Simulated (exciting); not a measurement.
**Energy of LaTe along an even scaling of the cell**

System: LaTe (Fm-3m, 2 atoms in the cell).
Method: Kohn-Sham DFT of a periodic cell, PBE, all-electron LAPW+lo, shipped species files, no spin polarisation (exciting sodium).

The 7 runs differ only in the geometry, by an even scaling of the cell at fixed fractional positions. The structure derives from an entry of the Crystallography Open Database.

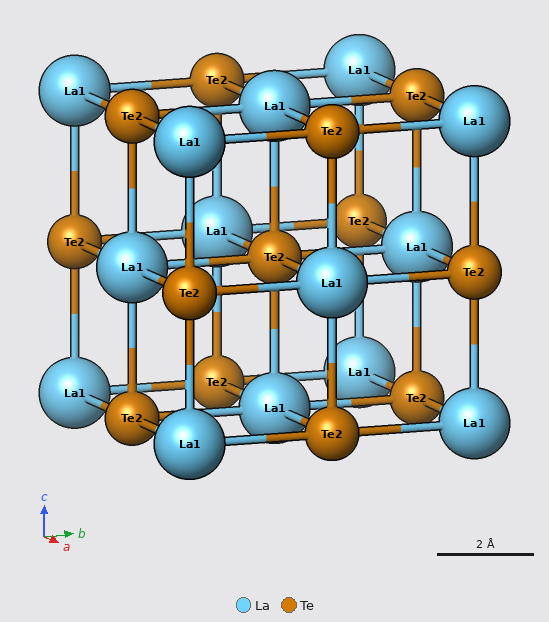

Figure 1. The structure of run 4 (ball-and-stick view of the cell 4 times as large as that of the calculation, set on its symmetry axes, seen slightly off an axis; atoms are numbered from 1 in the order of the input).

## Input of run 4
```
<input>
  <title>LaTe</title>
  <structure speciespath="./" tshift="false">
    <crystal scale="1">
      <basevect>0.000000000000 6.081138669046 6.081138669046</basevect>
      <basevect>6.081138669046 0.000000000000 6.081138669046</basevect>
      <basevect>6.081138669046 6.081138669046 0.000000000000</basevect>
    </crystal>
    <species speciesfile="La.xml" rmt="2.3">
      <atom coord="0.000000000000 0.000000000000 0.000000000000"/>
    </species>
    <species speciesfile="Te.xml" rmt="2.3">
      <atom coord="0.500000000000 0.500000000000 0.500000000000"/>
    </species>
  </structure>
  <groundstate do="fromscratch" ngridk="7 7 7" rgkmax="9.5" gmaxvr="14" lmaxapw="10" lmaxmat="10" lmaxvr="8" xctype="GGA_PBE" stype="Fermi Dirac" swidth="0.00183747" nempty="16" ValenceRelativity="iora*" epsengy="1e-06" epspot="1e-06" maxscl="80" tforce="true" outputlevel="normal"/>
</input>
```

Command:
```bash
OMP_NUM_THREADS=1 exciting_smp
```

Run 3 has the same physical settings and fractional positions; its lattice vectors (Å) are:
```
   0.000000    3.196402    3.196402
   3.196402    0.000000    3.196402
   3.196402    3.196402    0.000000
```

## Results, with one run withheld

| run | volume per atom (Å³) | free energy per atom, from the lowest run given (meV) |
| --- | --- | --- |
| 1 | 31.325 | 47.27 |
| 2 | 31.991 | 26.33 |
| 3 | 32.658 | ? |
| 4 | 33.324 | 3.27 |
| 5 | 33.991 | 0.00 |
| 6 | 34.657 | 0.79 |
| 7 | 35.324 | 5.79 |

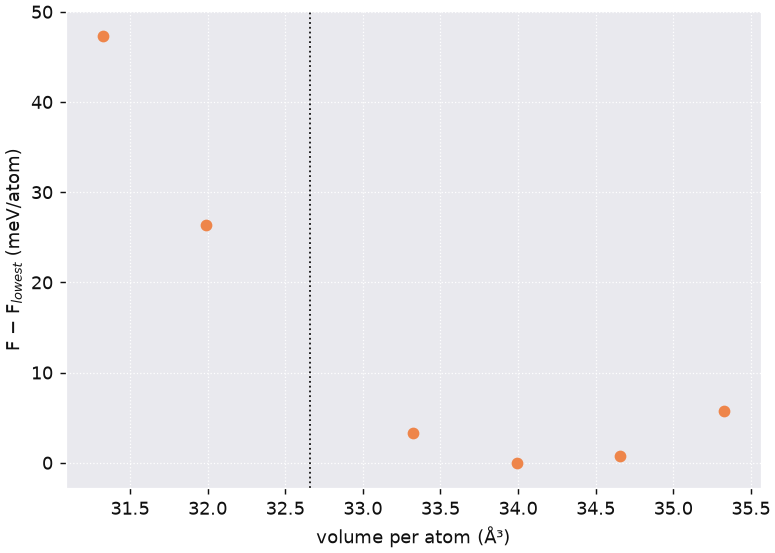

Figure 2. Free energy per atom of the runs given; the dotted line marks run 3.

Estimate the energy of run 3 from the others.

A cubic polynomial in V^(−2/3) (the Birch–Murnaghan form), fitted to the 6 runs given, misses them by at most 0.13 meV per atom. With x = V^(−2/3) − 0.09645 Å⁻², it reads F = 2.8372 + 4249.1 x + 1.47e+06 x² + 1.2983e+07 x³ (meV per atom). At run 3 it gives 11.92 meV per atom, and the run itself gives 12.14. The fit has its minimum at 34.165 Å³ per atom, where V d²F/dV² gives 53.1 GPa: the bulk modulus at this level, since symmetry fixes the shape and the positions.

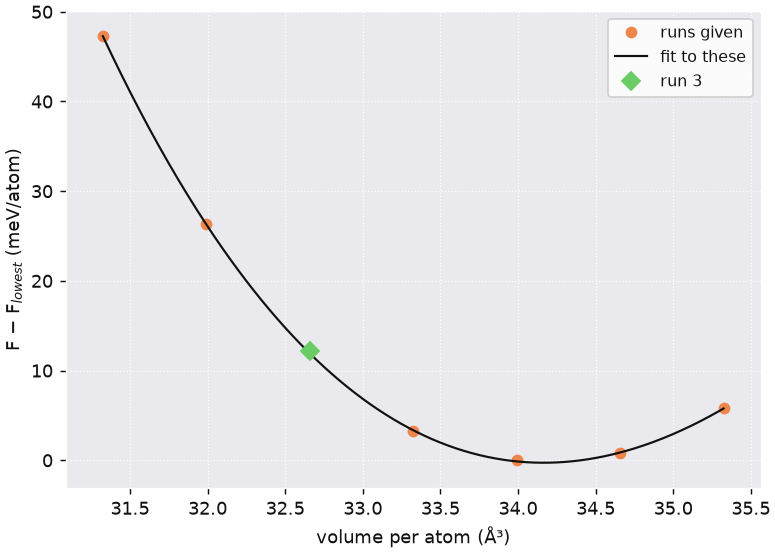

Figure 3. The fit and the withheld run.

## Some lines of the output (run 3)
```
[...]
 DOS at Fermi energy (states/Ha/cell)       :        43.11157993
 Absolute change in total energy   (target) :  0.721957E-07  ( 0.100000E-05)
 Total energy                               :    -15294.68725885
 Fermi energy                               :         0.34606672
 DOS at Fermi energy (states/Ha/cell)       :        43.11159216
 Absolute change in total energy   (target) :  0.234654E-05  ( 0.100000E-05)
 Total energy                               :    -15294.68725977
 DOS at Fermi energy (states/Ha/cell)       :        43.11159317
 Absolute change in total energy   (target) :  0.912845E-06  ( 0.100000E-05)
 Total energy                               :    -15294.68725996
 DOS at Fermi energy (states/Ha/cell)       :        43.11159298
 Absolute change in total energy   (target) :  0.192924E-06  ( 0.100000E-05)
 Total energy                               :    -15294.68725933
 DOS at Fermi energy (states/Ha/cell)       :        43.11159287
```

Wall time of the runs with 2 atoms in the input: PBE equation of state (6 runs), 69 s to 5.2 min each; PBE single point, 92 s. They ran on one thread of AMD EPYC 9R45 (Zen 5). Each time covers all that its run computed. The hosts were shared with other jobs.
